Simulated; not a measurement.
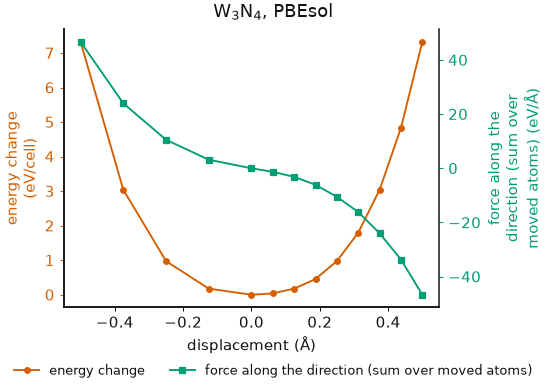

Method: all atoms of one element of a crystal moved along a line, all else fixed, by plane-wave density functional theory with PAW datasets, free energies less that of the undisturbed cell; scalar-relativistic. Level: PBEsol, no spin polarisation.

wave cutoff 420 eV; k mesh 10×10×10; occupations Gaussian; smearing width 0.15 eV; k shift (0, 0, 0) (mesh steps); start relaxed; moved element W; direction (0, 1, 0) (Cartesian unit vector).

The given structure:
```yaml
crystal:
  lattice:
    - [4.17987, 0.00000, 0.00000]
    - [0.00000, 4.17987, 0.00000]
    - [0.00000, 0.00000, 4.17987]
  atoms:
    - { symbol: W, position: [0.50000, 0.50000, 0.00000] }
    - { symbol: W, position: [0.00000, 0.50000, 0.50000] }
    - { symbol: W, position: [0.50000, 0.00000, 0.50000] }
    - { symbol: N, position: [0.50000, 0.50000, 0.50000] }
    - { symbol: N, position: [0.50000, 0.00000, 0.00000] }
    - { symbol: N, position: [0.00000, 0.50000, 0.00000] }
    - { symbol: N, position: [0.00000, 0.00000, 0.50000] }
```

Figure. Energy change and force along the direction (sum over moved atoms) against displacement for W₃N₄, space group Pm-3m (No. 221).

The points at displacement −0.375, −0.125, 0.25 and 0.5 follow from computed ones by symmetry.

The energy rises on both sides of the starting structure, which is therefore the lowest of these points. The energy change is 7.32 eV/cell at displacement −0.5000 Å and 7.32 eV/cell at 0.5000 Å; the lowest computed point is at displacement 0.0000 Å (0.00 eV/cell), in a single well. The force along the direction (sum over moved atoms) falls from 46.7 eV/Å at displacement −0.5000 Å to −46.7 eV/Å at 0.5000 Å, and changes sign near 0.00 Å.

Limits of the calculation: atoms far too close at some points of the scan.

Cost: 9 of the runs behind this (PBEsol single point; inputs of 7 atoms) took 3.6 to 18 s of wall time each (median 13 s), on 2 threads of Intel Xeon at 2.7 GHz. Launch command: `dft run input.yaml --threads 2 --pin off --max-ram 5120MiB --backend cpu --events-out ev --progress --plain --runs-dir out`. The hosts were shared with other jobs. The program was a development build.
